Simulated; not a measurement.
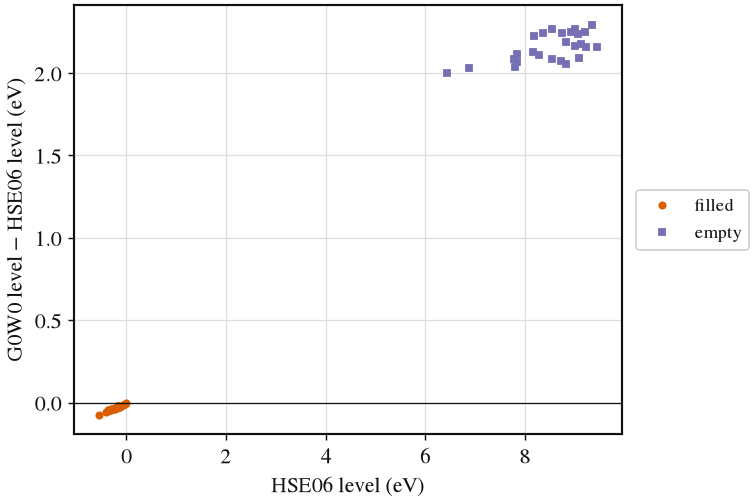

Change of each level from HSE06 to G0W0 against its HSE06 energy, both sets counted from their own valence top.

System: KNaCl$_{2}$, space group R-3m (No. 166), 4 atoms in the primitive cell, relaxed with r2SCAN; a = 4.187 Å, c = 20.833 Å (hexagonal axes). Starting point: HSE06, built-in PAW set, no spin polarisation, no spin-orbit coupling, 4×4×4 k mesh, 420 eV cutoff, fixed occupations. Many-body step: G0W0 with empty bands 396, screening cutoff 140 eV and frequency treatment contour deformation.

**What does G0W0 do to the gap?**

Over the k points that were corrected, the smallest gap goes from 6.44 eV in HSE06 (direct at Γ) to 8.44 eV in G0W0 (direct at Γ), a change of +2.00 eV (+31 %).

**Is the correction a rigid shift of the empty levels?**

Counted from the valence top, the lowest empty level moves by +2.00 eV at Γ, +2.04 eV at Z and +2.23 eV at F; over the 13 points that were corrected the shifts run from +2.00 to +2.27 eV: a spread of 0.27 eV on a mean of 2.13 eV, so one scissor shift describes this level only roughly.

**What are the quasiparticle weights at the band edges?**

The quasiparticle weight (renormalisation factor) lies between 0.83 and 0.88 for the top filled and first empty levels.

| k point | HSE06 direct gap (eV) | G0W0 direct gap (eV) |
| --- | --- | --- |
| Γ | 6.44 | 8.44 |
| Z | 7.95 | 10.02 |
| F | 8.50 | 10.76 |

The k mesh is coarse (spacing up to 0.44 Å⁻¹), so the values aren't converged, least of all with exact exchange. The PAW data sets were made with another functional. The cell comes from a database of computed structures, and whether it is the stable form of this composition wasn't checked. Bands, cutoffs and mesh are finite, so these values aren't at the basis limit.

The run behind this (4 atoms in its input) needed 25 min on 2 threads of Arm Neoverse N1, with a peak memory of 1.5 GiB. The command was `dft run input.yaml --threads 2 --pin off --max-ram 3686MiB --backend cpu --events-out ev --progress --plain --runs-dir out`. The host was shared with other jobs. The program was a development build.
